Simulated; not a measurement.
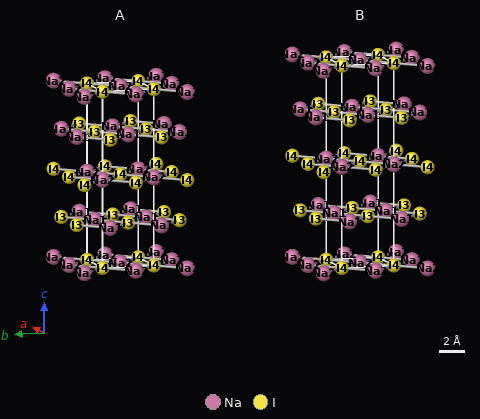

Two geometries of crystalline NaI (set up in I4_1/amd), drawn at one scale. One is the start of a relaxation, the other its converged end. A ball-and-stick model of the conventional cell (2 times the calculation's cell), seen from a free direction. Lengths and directions refer to the drawn axes.

The calculation used DFT PBE+D3(BJ), scalar-relativistic, plane waves, PAW. Settings: plane-wave cutoff 420 eV; k-point mesh 8 × 8 × 8; occupations gaussian; smearing width 0.02 eV; no spin polarisation; cell and atoms relaxed; force threshold 0.005 eV/Å; at most 80 steps.

**Which geometry has the lower energy?**

Structure A is the relaxed one. The energy falls by 22.1 meV per atom in 4 accepted moves (5 points after the start). All forces vanish by symmetry, so only the cell relaxes. Pressure: −0.82 GPa at the start and 0.00 GPa at the end. At 1 point the geometry stayed and the basis and grid were re-selected for the new cell (energy shift of 0.4 meV per atom at most each time). No atom moves by more than 0.005 Å relative to the cell. Cell: a = b 4.429 → 4.375 Å (−1.2 %), c 16.728 → 14.575 Å (−12.9 %). Volume −15.0 %. Some distances before and after: Na1–I3 3.132 → 3.094 Å. The space group stays I4_1/amd (No. 141).

The PBE+D3(BJ) cell relaxation behind this (4 atoms in its input) took 31 s of wall time on 4 threads of Arm Neoverse V1, with a peak memory of 0.65 GiB. Launch command: `dft run input.yaml --threads 4 --pin off --max-ram 9216MiB --backend cpu --events-out ev --progress --plain --runs-dir out`. The host was shared, and the program was a development build.
